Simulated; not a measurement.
System: SnO, space group Pmn2_1 (No. 31).

Starting cell:
```cif
data_structure
_symmetry_space_group_name_H-M 'P 1'
_symmetry_Int_Tables_number 1
_cell_length_a 3.3550
_cell_length_b 5.6741
_cell_length_c 4.2220
_cell_angle_alpha 90.000
_cell_angle_beta 90.000
_cell_angle_gamma 90.000
_cell_volume 80.37
loop_
_atom_site_label
_atom_site_type_symbol
_atom_site_fract_x
_atom_site_fract_y
_atom_site_fract_z
_atom_site_occupancy
Sn1 Sn 0.50000 0.76809 0.01314 1
Sn2 Sn 0.00000 0.23191 0.51314 1
O1 O 0.50000 0.10875 0.23686 1
O2 O 0.00000 0.89125 0.73686 1
```

Method: plane-wave DFT, no spin polarisation; energies at scaled volumes of the given cell, shape and fractions fixed, counted from the fit's minimum, third-order Birch-Murnaghan fit. Level: r2SCAN.

k mesh 8×5×6; occupations Fermi–Dirac; smearing width 0.05 eV; potentials built-in PAW; wave cutoff 500 eV; density cutoff 2000 eV.

Predict the energy and pressure against volume. The volume takes the values 18.89, 19.29, 19.69, 20.09, 20.49, 20.90, 21.30 Å³/atom.

A third-order Birch–Murnaghan fit gives V0 = 19.34 Å³/atom, B0 = 87.2 GPa and B′ = 4.4. The energy is 3.03 meV/atom at volume 18.89 Å³/atom and 45.26 meV/atom at 21.30 Å³/atom; the lowest computed point is at volume 19.29 Å³/atom (0.04 meV/atom), in a single well. The pressure falls from 2.19 GPa at volume 18.89 Å³/atom to −6.80 GPa at 21.30 Å³/atom, and changes sign near 19.34 Å³/atom.

| volume (Å³/atom) | energy (meV/atom) | pressure (GPa) |
| --- | --- | --- |
| 18.89 | 3.03 | 2.19 |
| 19.29 | 0.04 | 0.24 |
| 19.69 | 1.66 | −1.50 |
| 20.09 | 7.41 | −3.05 |
| 20.49 | 16.84 | −4.44 |
| 20.90 | 29.58 | −5.69 |
| 21.30 | 45.26 | −6.80 |

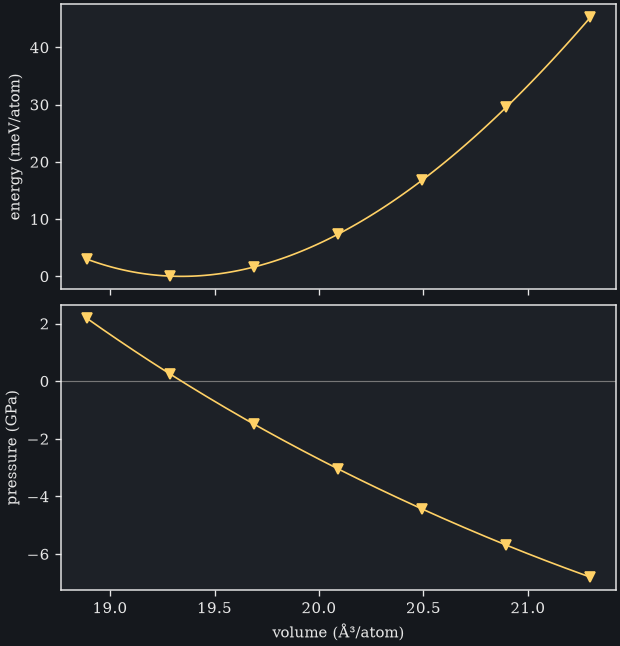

Limits of the calculation: the atomic fractions, and in a volume scan the shape, are frozen while scaling, which makes layered, chain and framework solids too stiff.

Timing: the r2SCAN equation of state behind this (4 atoms in its input) took 89 s on 2 threads of Arm Neoverse V2. The host was shared with other jobs. The program was a development build.
